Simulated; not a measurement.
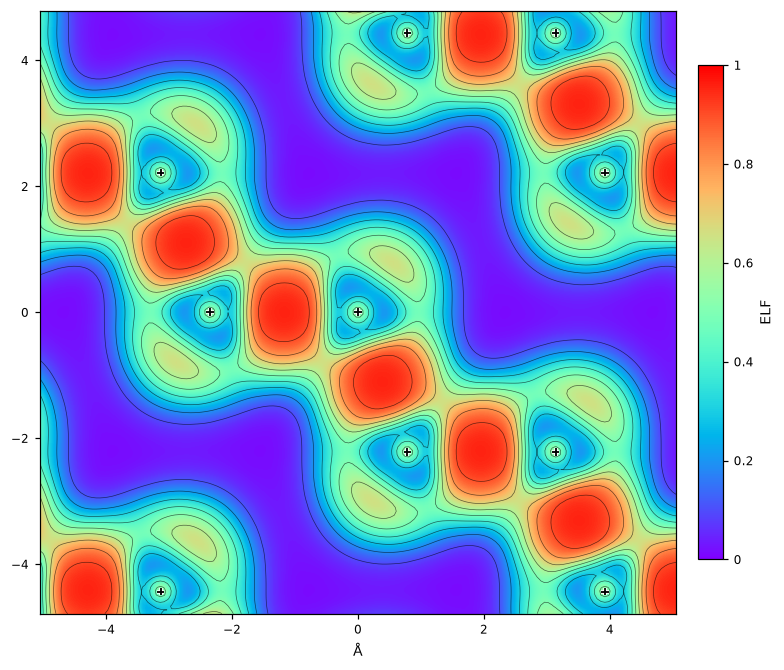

The ELF on a plane through atoms (crosses mark nuclei in the plane).

Level of theory: DFT PBEsol, scalar-relativistic, plane waves, PAW.

Candidates:
A. Si, a = 9.41 Å, b = 9.41 Å, c = 9.41 Å, α = 109.47°, β = 109.47°, γ = 109.47°. Space group Fd-3m; a cell that goes back to a database of computed crystals (as listed there, or changed since), not necessarily the ambient phase.
B. Si31Pd (cell charge +2, with a compensating background) (cell with a defect), a = 9.41 Å, b = 9.41 Å, c = 9.41 Å, α = 109.47°, β = 109.47°, γ = 109.47°. 

Which system is this?

Candidate A: Si on the (010) plane of the calculation cell, which holds Si. Si–Si (2.35 Å): the ELF peaks at about 0.95 between the atoms; a shared electron pair.

Timing: of two timed runs behind this (inputs of 32 atoms), the shorter needed 88 s of wall time and the longer 2.9 min, on 4 threads of Intel Xeon at 2.1 GHz (Emerald Rapids). The hosts were shared with other jobs. The program was a development build.
